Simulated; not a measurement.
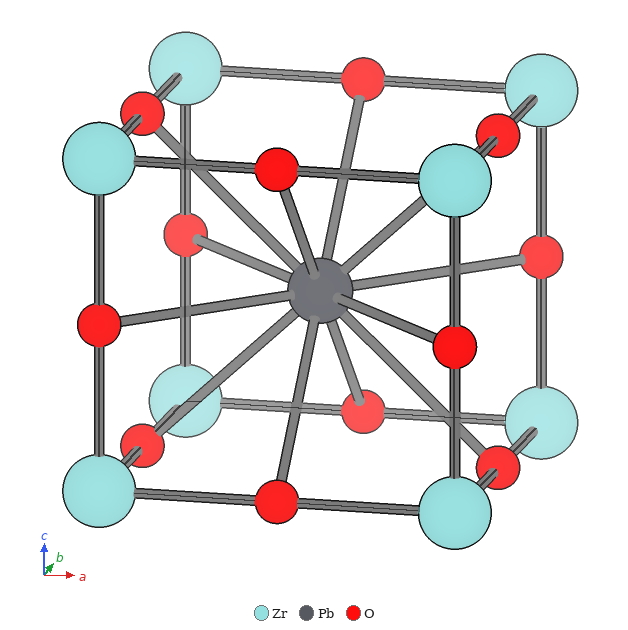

A ball-and-stick rendering, viewed slightly off an axis. Thin lines show the conventional unit cell, with boundary atoms drawn in all their periodic places.

ZrPbO3, space group P4/mmm (No. 123), a = 4.338 Å, b = 4.338 Å, c = 4.070 Å, α = 90.00°, β = 90.00°, γ = 90.00°. The cell started as a structure listed in the Materials Project. The cell was then strained or its atoms displaced on purpose. It was run through an electronic-structure code as a DFT input.

This one geometry was computed with an electronic-structure code (DFT, plane waves, PAW) at three levels of theory: PBE, HSE06 and r2SCAN. It was relaxed with r2SCAN and then strained.

Q: Which level gives the highest pressure at this volume, and what does that say about its equilibrium volume?

A: Highest: PBE (-5.2 GPa), which points to the largest equilibrium volume. Lowest, with the smallest volume: HSE06 (-9.4 GPa). Levels within 0.5 GPa of each other can't be told apart.

Q: How does the band gap change with the level of theory?

A: PBE: a gap of 1.90 eV, indirect; r2SCAN: a gap of 2.34 eV, indirect; HSE06: a gap of 3.02 eV, direct.

Q: Collect the results in a table.

A:
| level | cutoff (eV) | k-mesh of the run's cell | gap (eV) | pressure (GPa) |
| --- | --- | --- | --- | --- |
| PBE | 420 | 6×6×6 | 1.90 | -5.2 |
| HSE06 | 420 | 4×4×4 | 3.02 | -9.4 |
| r2SCAN | 500 | 6×6×6 | 2.34 | -8.3 |

Gaps are taken on the k-mesh, the band path or extra points of each run.

Wall-clock times with 5 atoms in the input: PBE single point, 1.7 s; r2SCAN single point, 3.8 s; HSE06 single point, 52 s. They ran on 4 threads of Intel Xeon Platinum 8259CL (Skylake/Cascade Lake). Launch command: `dft run input.yaml --threads 4 --pin off --max-ram 4608MiB --backend cpu --events-out ev --progress --plain --runs-dir out`. This isn't a like-for-like benchmark. The hosts were shared, and the program was a development build.
